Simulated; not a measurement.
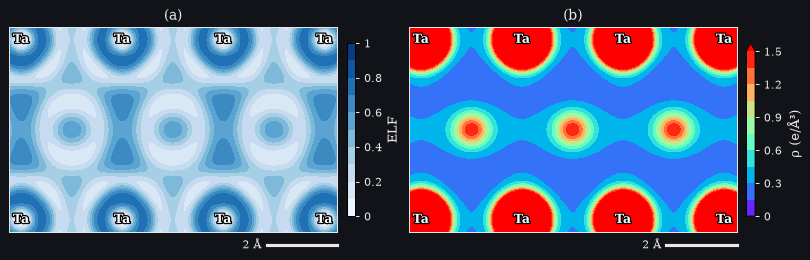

*Ta. (a) electron localisation function; (b) valence charge density (pseudo) on the (100) plane of the conventional cell.*

Space group P6₃/mmc; a cell that goes back to a database of computed crystals (as listed there, or changed since), not necessarily the ambient phase.

These are results of an electronic-structure code, Kohn-Sham DFT of a periodic cell, r2SCAN, built-in PAW, not measurements.

The density is the valence pseudo-density of a PAW calculation; it isn't the true density close to the nuclei.

What does the map show?

Answer.
- The section cuts through Ta sites.
- Atoms just off the plane (Ta, 0.8 Å away) can leave unmarked features too.
- Ta–Ta (2.88 Å): the density is about 0.31 e/Å³ at the midpoint; the ELF is about 0.30 at the midpoint.
- Between the atoms the lowest density in this plane is 0.21 e/Å³.
- The features right at Ta lie inside the PAW spheres, where the map follows smoothed inner orbitals and isn't to be read closely.

Timing: the r2SCAN single point behind this (2 atoms in its input) took 2.2 s (wall time) on 2 threads of Intel Xeon 6975P-C (Granite Rapids), with a peak memory of 0.44 GiB. The host was shared, so the time is rough. The program was a development build.
